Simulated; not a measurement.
## Single-point calculation of InSe (part 2 of 2)

The same run, continued: InSe (slab, 16 atoms in the cell); DFT PBE+D3(BJ), scalar-relativistic, plane waves, PAW, no spin polarisation; cutoff 420 eV, 9×4×1 k-mesh, Gaussian smearing of 0.05 eV. The structure derives from an entry of the Crystallography Open Database. It belongs to a series of runs on one base structure; here: (0 1 2) slab cut from the bulk.

Geometry of the input (Å; fractional positions):
```
4.0364  0.0000  0.0000
0.0000  8.6242  0.0000
0.0000  0.0000  27.3200
Se 0.0000  0.4718  0.2745
Se 0.0000  0.0703  0.3275
In 0.5000  0.5785  0.3283
In 0.5000  0.8903  0.3559
Se 0.5000  0.3623  0.3977
Se 0.5000  0.9608  0.4507
In 0.0000  0.4690  0.4515
In 0.0000  0.7808  0.4791
Se 0.0000  0.2528  0.5209
Se 0.0000  0.8512  0.5739
In 0.5000  0.3595  0.5747
In 0.5000  0.6713  0.6023
Se 0.5000  0.1432  0.6441
Se 0.5000  0.7417  0.6971
In 0.0000  0.2499  0.6978
In 0.0000  0.5618  0.7255
```

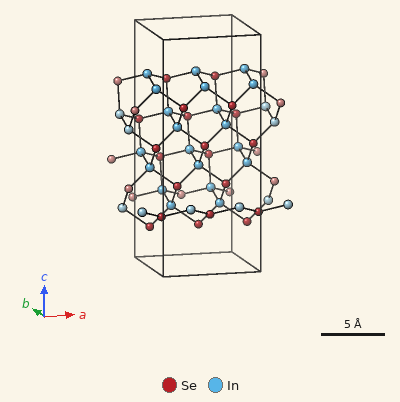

Fig. 1: The input geometry (ball-and-stick view of the 2 × 1 repeat of the cell, with the vacuum cut short, seen slightly off an axis; neighbours outside the cell are drawn fainter). An atom can appear more than once, as a periodic image.

Output, continued
```
  k-point 0: bands = ["-46.8961", "-46.8892", "-46.8764", "-46.8560", "-46.8497", "-46.8481", "-46.8468", "-46.8419", "-46.8142", "-46.8127", "-46.5585", "-46.5569", "-46.5354", "-46.5337", "-46.5295", "-46.5251", "-46.5164", "-46.5039", "-46.4997", "-46.4905", "-46.1551", "-46.1535", "-46.1449", "-46.1434", "-46.1413", "-46.1183", "-46.1159", "-46.0967", "-46.0921", "-46.0884", "-45.3328", "-45.3315", "-45.3153", "-45.3138", "-45.2811", "-45.2645", "-45.2526", "-45.2259", "-45.1798", "-45.1632", "-14.2978", "-14.1789", "-14.0993", "-14.0346", "-14.0187", "-13.9779", "-13.9440", "-13.9366", "-13.9096", "-13.8899", "-13.8197", "-13.8128", "-13.8000", "-13.7592", "-13.7354", "-13.6991", "-13.6825", "-13.6160", "-13.5674", "-13.5516", "-13.5101", "-13.4934", "-13.3994", "-13.3394", "-13.2752", "-13.2497", "-13.2187", "-13.1325", "-13.0873", "-13.0104", "-13.0033", "-12.9905", "-12.8440", "-12.7969", "-12.7259", "-12.6794", "-12.6669", "-12.5902", "-12.5452", "-12.4837", "-12.4573", "-12.1479", "-11.8986", "-11.6895", "-11.3458", "-11.2002", "-10.3503", "-10.2252", "-5.4799", "-5.3433", "-4.8993", "-4.4665", "-4.2913", "-3.5817", "-3.0104", "-2.4502", "-2.2922", "-2.1642", "-1.5392", "-1.4286", "-1.3486", "-1.1686", "-0.9457", "-0.9040", "-0.7511", "-0.7268", "-0.4014", "-0.3494", "-0.2791", "-0.2664", "0.2385", "0.5482", "0.5728", "0.7314", "0.7852", "0.9986", "1.0771", "1.5265", "2.3369", "2.5752", "2.9660", "3.0470", "3.5800", "3.6719", "3.7385", "4.0824", "4.3869", "4.6736", "4.7684", "4.9973", "5.1746", "5.1896", "5.5347", "5.5574", "5.6627", "5.7891", "5.9544", "6.0798", "6.3361", "6.3873"]
  k-point 1: bands = ["-46.8961", "-46.8892", "-46.8764", "-46.8560", "-46.8497", "-46.8481", "-46.8468", "-46.8419", "-46.8142", "-46.8127", "-46.5585", "-46.5569", "-46.5354", "-46.5337", "-46.5295", "-46.5251", "-46.5164", "-46.5039", "-46.4997", "-46.4905", "-46.1551", "-46.1535", "-46.1449", "-46.1434", "-46.1413", "-46.1183", "-46.1159", "-46.0967", "-46.0921", "-46.0884", "-45.3328", "-45.3315", "-45.3153", "-45.3138", "-45.2811", "-45.2645", "-45.2526", "-45.2259", "-45.1798", "-45.1632", "-14.2975", "-14.1776", "-14.1012", "-14.0345", "-14.0186", "-13.9785", "-13.9440", "-13.9365", "-13.9096", "-13.8897", "-13.8196", "-13.8134", "-13.8000", "-13.7593", "-13.7355", "-13.6990", "-13.6825", "-13.6156", "-13.5675", "-13.5510", "-13.5102", "-13.4944", "-13.3996", "-13.3393", "-13.2753", "-13.2497", "-13.2187", "-13.1324", "-13.0874", "-13.0134", "-13.0034", "-12.9874", "-12.8456", "-12.7968", "-12.7257", "-12.6794", "-12.6669", "-12.5906", "-12.5452", "-12.4627", "-12.4348", "-12.1902", "-11.8720", "-11.7196", "-11.3307", "-11.2212", "-10.3346", "-10.2430", "-5.4133", "-5.3564", "-4.8733", "-4.3946", "-4.2716", "-3.4734", "-3.1498", "-2.5717", "-2.4888", "-1.9152", "-1.7014", "-1.4892", "-1.2777", "-1.2149", "-0.9692", "-0.9292", "-0.7773", "-0.7661", "-0.4423", "-0.3981", "-0.2763", "-0.0946", "0.1108", "0.4755", "0.5823", "0.7159", "0.8866", "1.0381", "1.2535", "1.4356", "2.4572", "2.6487", "2.9418", "3.1121", "3.5624", "3.6317", "3.7245", "4.1121", "4.4804", "4.7059", "4.8358", "5.0171", "5.2005", "5.2071", "5.3012", "5.6003", "5.7022", "5.7069", "6.0120", "6.2216", "6.3796", "6.5676"]
  k-point 2: bands = ["-46.8961", "-46.8892", "-46.8764", "-46.8560", "-46.8497", "-46.8481", "-46.8468", "-46.8419", "-46.8142", "-46.8127", "-46.5585", "-46.5569", "-46.5354", "-46.5337", "-46.5295", "-46.5251", "-46.5164", "-46.5039", "-46.4997", "-46.4905", "-46.1551", "-46.1535", "-46.1449", "-46.1434", "-46.1413", "-46.1183", "-46.1159", "-46.0967", "-46.0921", "-46.0884", "-45.3328", "-45.3315", "-45.3153", "-45.3138", "-45.2811", "-45.2645", "-45.2526", "-45.2259", "-45.1798", "-45.1632", "-14.2971", "-14.1763", "-14.1031", "-14.0345", "-14.0185", "-13.9790", "-13.9441", "-13.9365", "-13.9096", "-13.8895", "-13.8195", "-13.8139", "-13.8001", "-13.7594", "-13.7355", "-13.6990", "-13.6825", "-13.6152", "-13.5676", "-13.5503", "-13.5102", "-13.4955", "-13.3999", "-13.3392", "-13.2754", "-13.2498", "-13.2187", "-13.1323", "-13.0875", "-13.0156", "-13.0033", "-12.9850", "-12.8471", "-12.7968", "-12.7256", "-12.6794", "-12.6669", "-12.5909", "-12.5453", "-12.4613", "-12.3613", "-12.2662", "-11.8003", "-11.7932", "-11.3014", "-11.2556", "-10.3065", "-10.2732", "-5.4020", "-5.3108", "-4.8392", "-4.3235", "-4.2149", "-3.4164", "-3.3279", "-2.7006", "-2.4161", "-2.0530", "-1.6434", "-1.3929", "-1.3138", "-1.2946", "-1.0775", "-0.9070", "-0.8753", "-0.8356", "-0.4951", "-0.3904", "-0.2896", "-0.0185", "0.3220", "0.5003", "0.5953", "0.6432", "0.6968", "1.0625", "1.3702", "1.5462", "2.3736", "2.6611", "3.0110", "3.1474", "3.6068", "3.6657", "3.8034", "4.1349", "4.4477", "4.9102", "4.9232", "5.0086", "5.0503", "5.2209", "5.2722", "5.5696", "5.6664", "5.7563", "6.0355", "6.4207", "6.4393", "6.6065"]
  k-point 14: bands = ["-46.8960", "-46.8892", "-46.8764", "-46.8559", "-46.8498", "-46.8481", "-46.8467", "-46.8419", "-46.8142", "-46.8125", "-46.5586", "-46.5567", "-46.5354", "-46.5335", "-46.5295", "-46.5251", "-46.5164", "-46.5040", "-46.4997", "-46.4904", "-46.1552", "-46.1533", "-46.1450", "-46.1433", "-46.1413", "-46.1184", "-46.1157", "-46.0968", "-46.0921", "-46.0884", "-45.3328", "-45.3314", "-45.3151", "-45.3138", "-45.2811", "-45.2645", "-45.2526", "-45.2259", "-45.1799", "-45.1631", "-14.2721", "-14.2439", "-14.1742", "-14.0922", "-14.0476", "-14.0268", "-13.9670", "-13.9495", "-13.9161", "-13.8797", "-13.8733", "-13.8726", "-13.8081", "-13.7662", "-13.7347", "-13.7005", "-13.6391", "-13.6198", "-13.5923", "-13.5694", "-13.4936", "-13.4720", "-13.4200", "-13.4080", "-13.2835", "-13.2787", "-13.2230", "-13.1400", "-13.1096", "-12.9843", "-12.9580", "-12.9303", "-12.8917", "-12.8369", "-12.7378", "-12.7200", "-12.6687", "-12.5895", "-12.5722", "-12.4014", "-11.6577", "-11.5882", "-11.3106", "-11.2498", "-10.8530", "-10.8083", "-9.8719", "-9.7896", "-5.5611", "-5.4268", "-4.9611", "-4.7139", "-4.5819", "-4.2641", "-4.0872", "-3.3394", "-2.6508", "-2.3907", "-2.2980", "-2.0454", "-1.9948", "-1.8041", "-1.6932", "-1.5759", "-1.4526", "-1.4095", "-1.2217", "-0.9747", "-0.8541", "-0.7321", "-0.5559", "-0.3557", "-0.3087", "0.1654", "0.8011", "0.9101", "0.9755", "1.3760", "2.4040", "2.9102", "3.0332", "3.1081", "3.5579", "3.6516", "3.8226", "3.8651", "4.3944", "4.6866", "4.7326", "4.8991", "5.0899", "5.2719", "5.4643", "5.5051", "5.5616", "6.0673", "6.1460", "6.3431", "6.6530", "6.7485"]
```

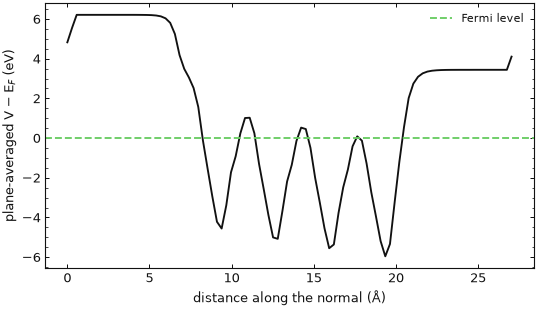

Fig. 2: Plane average of the electrostatic potential energy of an electron across the cell, from the Fermi level. The vacuum level lies 3.44 eV above the Fermi level on the upper side and 6.21 eV on the lower.

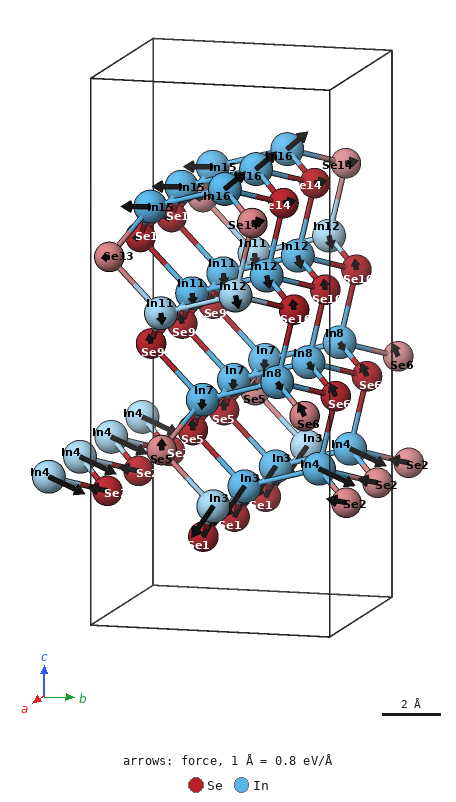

Fig. 3: Forces on the atoms as black arrows (ball-and-stick view of the 2 × 1 repeat of the cell, with the vacuum cut short, seen slightly off an axis; neighbours outside the cell are drawn fainter; atoms are numbered from 1 in the order of the input). The largest act on In4 (1.15 eV/Å); In3 (1.13 eV/Å); In15 (0.87 eV/Å); In16 (0.81 eV/Å), among others. The geometry is not a stationary point of this energy.

Summary

- outcome: converged
- electrons treated: 232
- free energy: −88543.8853 eV
- work function, top face: 3.44 eV
- work function, bottom face: 6.21 eV
- Fermi energy: 1.066 eV
- gap on the k-point mesh: none (metallic)
- work function (upper face): 3.44 eV
- largest force (length of the vector): 1.149 eV/Å
- hardware: 2 threads of Intel Xeon (Granite Rapids), 32 GiB of memory available, shared host
- wall time: 73 s (CPU time 2.4 min)
- peak memory: 2.4 GiB
